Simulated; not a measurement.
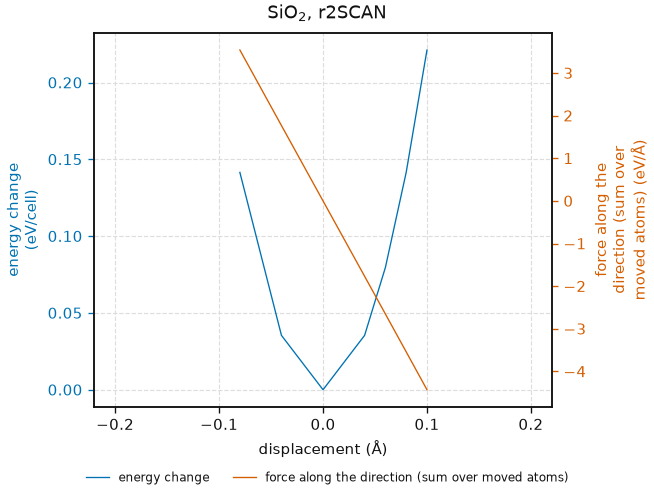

The picture above shows the energy change and force along the direction (sum over moved atoms) against displacement for SiO₂, space group I-42d (No. 122).

Structure:
```xyz
6
Lattice="-2.3740 2.3740 3.7440 2.3740 -2.3740 3.7440 2.3740 2.3740 -3.7440" Properties=species:S:1:pos:R:3 pbc="T T T"
Si    0.0000    0.0000    0.0000
Si    0.0000    2.3740    1.8720
O     1.1870    2.9599    2.8080
O     0.5858    1.1870    0.9360
O    -1.1870    1.7882    2.8080
O    -0.5858    3.5611    0.9360
```

Computed with an electronic-structure code: one atom of a crystal moved along a line, all else fixed, by plane-wave density functional theory with PAW datasets, free energies less that of the undisturbed cell; scalar-relativistic. Level: r2SCAN, no spin polarisation.

- wave cutoff: 500 eV
- k mesh: 8×8×8
- occupations: Gaussian
- smearing width: 0.05 eV
- k shift: (0, 0, 0) (mesh steps)
- start: as given
- moved atom: 1
- direction: (0, 1, 0) (Cartesian unit vector)

The points at displacement −0.16, −0.08, 0.04, 0.12 and 0.2 follow from computed ones by symmetry.

The points at displacement −0.20 Å, −0.16 Å, −0.12 Å, 0.12 Å, 0.14 Å, 0.16 Å, 0.18 Å and 0.20 Å are left out of the plot. What values does the calculation give there?

```
displacement (Å)  energy change (eV/cell)  force along the direction (sum over moved atoms) (eV/Å)
           -0.20                   0.8881                                                      8.9
           -0.16                   0.5674                                                      7.1
           -0.12                   0.3187                                                      5.3
            0.12                   0.3187                                                     -5.3
            0.14                   0.4341                                                     -6.2
            0.16                   0.5674                                                     -7.1
            0.18                   0.7187                                                     -8.0
            0.20                   0.8881                                                     -8.9
```

Keep in mind: reference crystal is not relaxed.

Cost: 10 of the runs behind this (r2SCAN single point; inputs of 6 atoms) took 4.1 to 73 s of wall time each (median 54 s), on 2 threads of AMD EPYC 9R45 (Zen 5) or Arm Neoverse V1. Launch command: `dft run input.yaml --threads 2 --pin off --max-ram 5120MiB --backend cpu --events-out ev --progress --plain --runs-dir out`. The hosts were shared, so the times are rough. The program was a development build.
